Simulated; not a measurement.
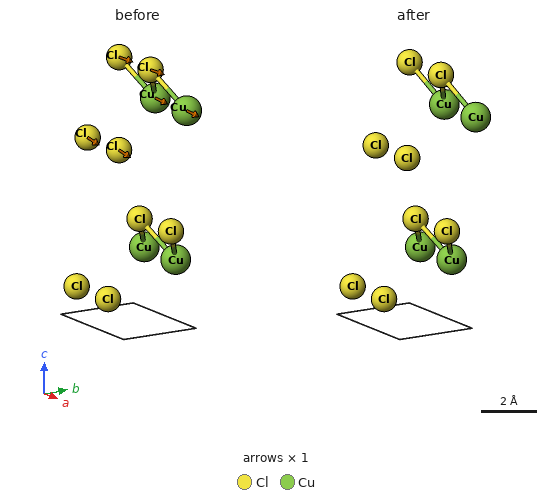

The structure of a slab of composition CuCl₂ before (left) and after (right) a constrained relaxation, at one scale. The orange arrows give the displacements, at their true length.

The picture is a ball-and-stick view of the 2 × 1 repeat of the cell, outlined in the plane, without the vacuum, seen slightly off an axis.

The slab is the (0 0 1) face of CuCl2. The run lets the atoms move in a fixed cell, from this start: the (0 0 1) slab of CuCl2, cut from the database cell, not relaxed. 3 atoms are held fixed.

Method: Kohn-Sham DFT of a periodic cell, PBE with D4, built-in PAW.

The input:
```yaml
crystal:
  lattice:
    - [3.2995, 0.0, 0.0]
    - [-1.64975, 3.4519, 0.0]
    - [0.0, 0.0, 23.424001068]
  atoms:
    - { symbol: Cl, position: [0.0893452345, 0.178690469, 0.3201844116] }
    - { symbol: Cu, position: [0.4733262841, 0.9466525682, 0.3767373263] }
    - { symbol: Cl, position: [0.8573073336, 0.7146146673, 0.433290241] }
    - { symbol: Cl, position: [0.5626715186, 0.1253430372, 0.566709759] }
    - { symbol: Cu, position: [0.9466525682, 0.8933051363, 0.6232626737] }
    - { symbol: Cl, position: [0.3306336177, 0.6612672354, 0.6798155884] }
hamiltonian:
  xc: pbe
  pseudopotentials: { kind: paw }
  dispersion: d4
kpoints:
  mp_grid: { grid: [9, 9, 1] }
scf:
  occupations: { method: fermi_dirac, width: 0.05 }
output:
  forces: true
  eigenvalues: true
  write_density: true
  write_potential: true
  elf: true
  volumetric_format: npy
relax:
  f_tol: 0.02
  max_steps: 40
  constraints: [{ sites: [0, 1, 2] }]
efield:
  axis: 3
  dipole_correction: true
  ramp_width: 0.04
```

Run as
```bash
dft run input.yaml --threads 4 --pin off --max-ram 11264MiB --backend cpu --events-out ev --progress --plain --runs-dir out
```

Q: What changed between the two?

A: After 5 geometry steps the energy has fallen by 32.0 meV per cell of the calculation. Largest force component: 0.3 eV/Å at the start, 0.0071 eV/Å at the end. A Cl atom moves most: 0.60 Å at 69° to the normal (−c side). By element the largest moves are Cl 0.60 Å, Cu 0.58 Å. The lattice vectors keep their values. Among the contacts that change: Cl–Cu 2.262 → 2.281 Å.

Limits of the set-up: an element that often carries a moment was run without spin polarisation.

The PBE+D4 relaxation behind this (6 atoms in its input) took 72 s (wall time) on 4 threads of Arm Neoverse V1, with a peak memory of 0.66 GiB. The host was shared, and the program was a development build.
